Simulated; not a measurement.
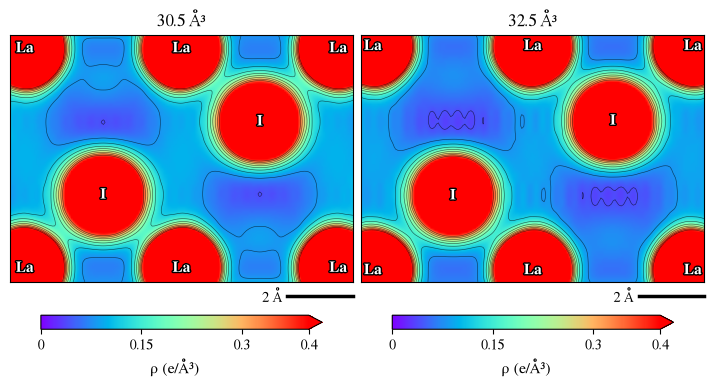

LaI. The valence charge density (pseudo) of cells scaled evenly to different volumes (given per atom above each panel), on the (110) plane of each (indices in the axes of the cell below), at one length scale and on one colour scale.

Level of theory: DFT, PBEsol, PAW with the program's default frozen-core files, scalar-relativistic.

In a PAW calculation such maps are meaningful between the atoms, not at the nuclei.

The largest cell:

```
La I
1.0
     3.92920    0.00000    0.00000
    -1.96460    3.40279    0.00000
     0.00000    0.00000    9.71200
La I
2 2
Direct
  0.00000 0.00000 0.00000
  0.00000 0.00000 0.50000
  0.33333 0.66667 0.25000
  0.66667 0.33333 0.75000
```

| volume (Å³/atom) | La–I contact in the plane (Å) | ρ at its midpoint (e/Å³) | pressure (GPa) | 
| --- | --- | --- | --- |
| 30.52 | 3.255 | 0.178 | 1.2 | 
| 31.81 | 3.301 | ? | ? | 
| 32.46 | 3.323 | 0.159 | −1.8 | 

> What values belong in the row with question marks?

Over the known rows ln ρ falls by 1.66 per Å of La–I distance (the line through the two), which gives 0.165 e/Å³ at 3.301 Å; the calculation gives 0.165 e/Å³. For the pressure, a straight line in volume between the neighbouring rows gives −0.8 GPa; the calculation gives −0.9.

Time and hardware: 3 timed runs behind this (inputs of 4 atoms) needed 5.2 to 20 s of wall time each, on one thread of Intel Xeon 6975P-C (Granite Rapids). Launch command: `dft run input.yaml --threads 1 --pin off --max-ram 4096MiB --backend cpu --events-out ev --progress --plain --runs-dir out`. The hosts were shared, so the times are rough. The program was a development build.
